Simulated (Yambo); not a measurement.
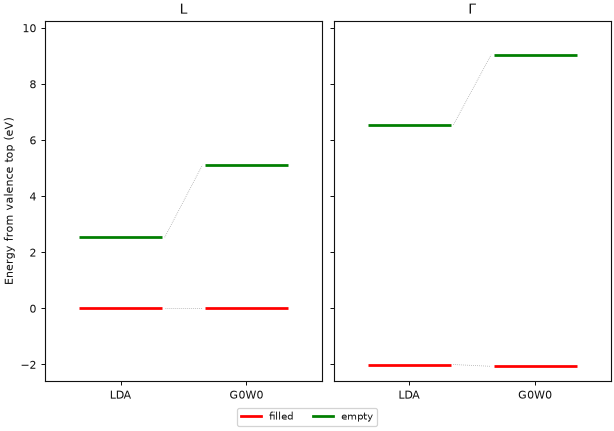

Levels at L and Γ in LDA and in G0W0, each set counted from its own valence top. Only the states that were corrected are drawn, so degenerate partners can be missing.

System: rocksalt RbH, space group Fm-3m (No. 225), 2 atoms in the primitive cell; cubic a = 6.037 Å. Starting point: LDA, PseudoDojo 0.4.1 SR LDA standard, no spin polarisation, no spin-orbit coupling, 6×6×6 k mesh, 1007 eV cutoff, fixed occupations (Yambo). Many-body step: G0W0 with frequency dependence of W plasmon pole, bands in the response 155, bands in the self-energy 155, cutoff of the response matrix 6 Ry and cutoff of exchange and Vxc 74 Ry.

By how much does the gap open?

Over the k points that were corrected, the smallest gap goes from 2.54 eV in LDA (direct at L) to 5.12 eV in G0W0 (direct at L), a change of +2.58 eV (+102 %).

Is the correction a rigid shift of the empty levels?

Counted from the valence top, the lowest empty level moves by +2.58 eV at L and +2.50 eV at Γ: a spread of 0.08 eV on a mean of 2.54 eV, so one scissor shift describes this level well. Only one empty level a point was corrected, so a higher one could drop under them.

What are the quasiparticle weights at the band edges?

The quasiparticle weight (renormalisation factor) lies between 0.80 and 0.85 for the top filled and first empty levels.

| k point | LDA direct gap (eV) | G0W0 direct gap (eV) |
| --- | --- | --- |
| L | 2.54 | 5.12 |
| Γ | 8.54 | 11.11 |

Bands, cutoffs and mesh are finite, so these values aren't at the basis limit.

The Yambo run behind this (2 atoms in its input) took 13 min of wall time on one thread of Arm Neoverse V1. The host was shared with other jobs, which can slow a run. The ground-state run before it isn't counted.
